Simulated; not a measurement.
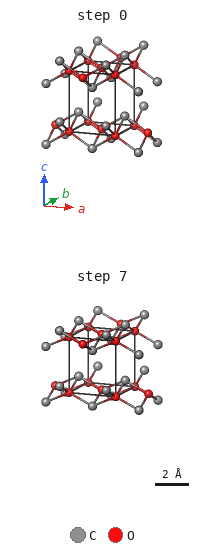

The structure of a crystal of CO (a generated structure, set up in P4/nmm) (coarse preliminary run) before (top) and after (bottom) a relaxation, at one scale.

A ball-and-stick model of the cell of the calculation, seen slightly off an axis.

Case: Sn → C on all its sites, cell and atoms relaxed.

All numbers below come from DFT PBEsol, scalar-relativistic, plane waves, PAW. (plane-wave cutoff 420 eV; k-point mesh 6 × 6 × 6; occupations gaussian; smearing width 0.1 eV; no spin polarisation; cell and atoms relaxed; force threshold 0.05 eV/Å; at most 60 steps)

**Summarise the run.**

Over 5 accepted moves (7 points after the start) the energy falls by 0.599 eV per cell of the calculation. Largest force component: 2.5 eV/Å at the start, 0.024 eV/Å at the end. Pressure: −4.82 GPa at the start and 0.00 GPa at the end. At 2 points the geometry stayed and the basis and grid were re-selected for the new cell (energy shift of 7.5 meV per cell of the calculation at most each time). The largest moves relative to the cell, 0.13 Å, are those of C atoms. O stays in place. The drawn cell changes as follows: a = b 3.032 → 3.059 Å (+0.9 %), c 3.788 → 3.458 Å (−8.7 %); the volume changes by −7.1 %. Some distances before and after: C–O 1.773 → 1.687 Å. Bond angles that change, for instance: O–C–O 117.6° → 130.2°, C–O–C 117.6° → 130.2°, C–O–C 105.6° → 100.2°. The space group stays P4/nmm (No. 129). The run took 21 s on 1 thread of Intel(R) Xeon(R) Platinum 8259CL CPU @ 2.50GHz (Skylake/Cascade Lake), on a shared host, peak memory 0.37 GiB.

Limits of the set-up: without a dispersion correction the spacing of layers or molecules that only dispersion holds together is unreliable.
